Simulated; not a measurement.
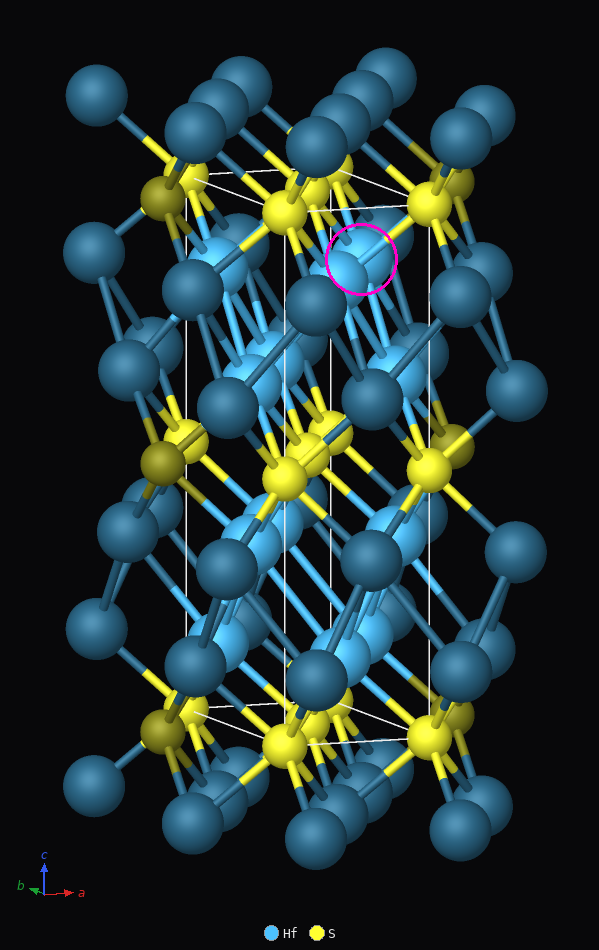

An orthographic ball-and-stick view of the structure, slightly off an axis. The edges of the unit cell are marked. The first bonded neighbours in the surrounding cells are also shown, in fainter colours.

Lattice: a = 3.374 Å, b = 5.844 Å, c = 11.717 Å, α = 90.00°, β = 90.00°, γ = 90.00°.

The bonds drawn are Hf–Hf up to 3.22 Å, Hf–S up to 3.26 Å (cut-off distances).

> Formula?

Hf₂S. The cell holds 8 Hf, 4 S, counting shared atoms by their share.

> Which atoms are bonded to S?

Each S has six Hf in a trigonal prismatic arrangement at about 2.6 to 2.7 Å.

> Describe the connectivity.

The bonds build a three-dimensional framework.

The structure was taken from a structure listed in the Materials Project. Earlier steps of the study may have refined or changed the cell and positions. It was set up as input for a calculation with the program.

Cost: the PBE single point behind this (12 atoms in its input) was stopped at its time limit after 8.3 min of wall time on one thread of Intel Xeon Platinum 8259CL (Skylake/Cascade Lake), with a peak memory of 1.1 GiB. The host was shared, and the program was a development build.
